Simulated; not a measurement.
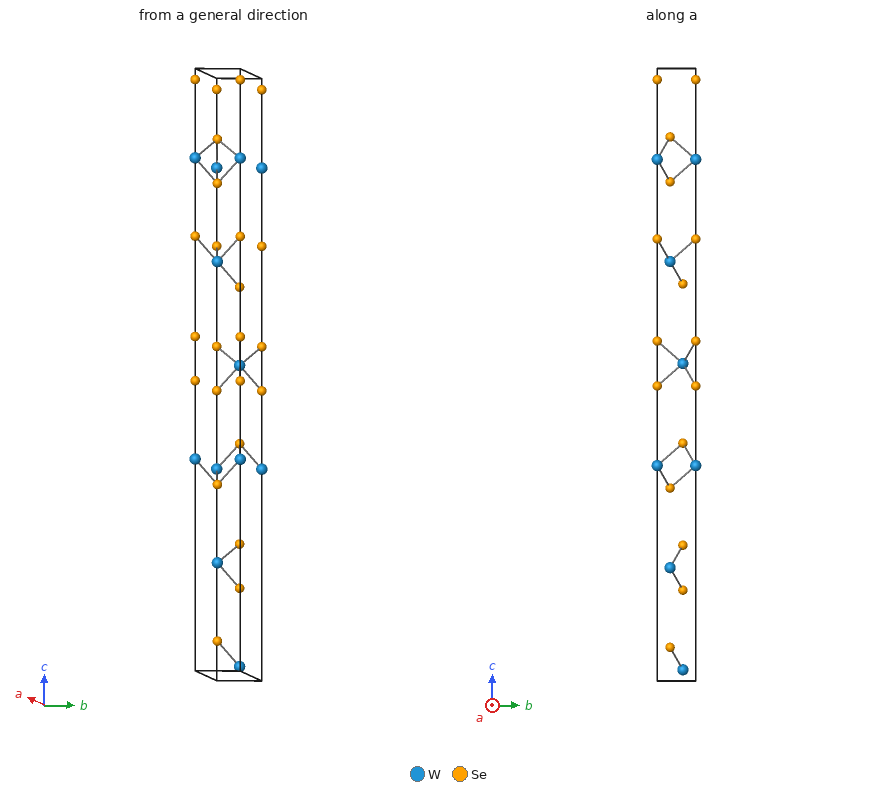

Ball-and-stick drawing of the structure, looking from a general direction and along the a axis. The conventional unit cell is drawn as a box.

Connected in the drawing: Se–W up to 3.21 Å (cut-off distances).

Q: Formula?

A: WSe₂. The cell holds 6 W, 12 Se, counting shared atoms by their share.

Q: What lattice type does the structure have?

A: Rhombohedral (trigonal R) lattice; the crystal system is trigonal.

Q: What is the Hermann-Mauguin symbol of the space group?

A: R3m (No. 160).

Q: What are the neighbours of W?

A: Six Se. Some metal-metal contacts may not be counted.

Q: Describe the environment of the Se atoms.

A: Each Se has three W in a trigonal pyramidal arrangement.

The cell started as a structure as deposited in the Crystallography Open Database. The cell was then strained or its atoms displaced on purpose. A calculation with the program used it as input.

Time and hardware: the PBE single point behind this (6 atoms in its input) took 17 s on 2 threads of Intel Xeon at 2.7 GHz, with a peak memory of 0.61 GiB. The host was shared, so the time is rough. The program was a development build.
